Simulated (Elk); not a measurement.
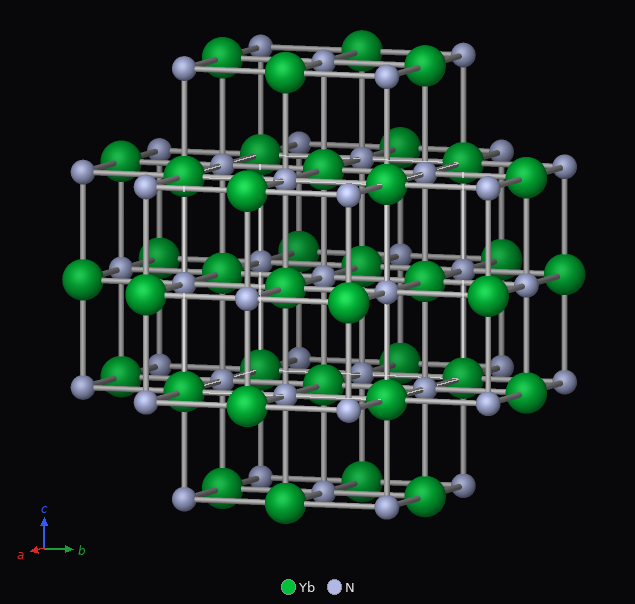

The crystal in a ball-and-stick representation, seen slightly off an axis. The conventional unit cell is drawn as a box. Atoms of adjacent cells appear where they bond to atoms in the box.

The composition is YbN.

Which prototype does it follow?

Rock salt (NaCl type).

What is the coordination of Yb?

Each Yb has six N in an octahedral arrangement.

What is the coordination of N?

Each N has six Yb in an octahedral arrangement.

What extended units do the bonds make?

The bonds build a three-dimensional framework.

The cell started as a structure as deposited in the Crystallography Open Database. Earlier steps of the study may have refined or changed the cell and positions. Elk was used for an electronic-structure calculation on it.

Run time: the Elk run behind this (2 atoms in its input) took 54 s on one thread (processor not recorded). Launch command: `OMP_NUM_THREADS=1 elk`.
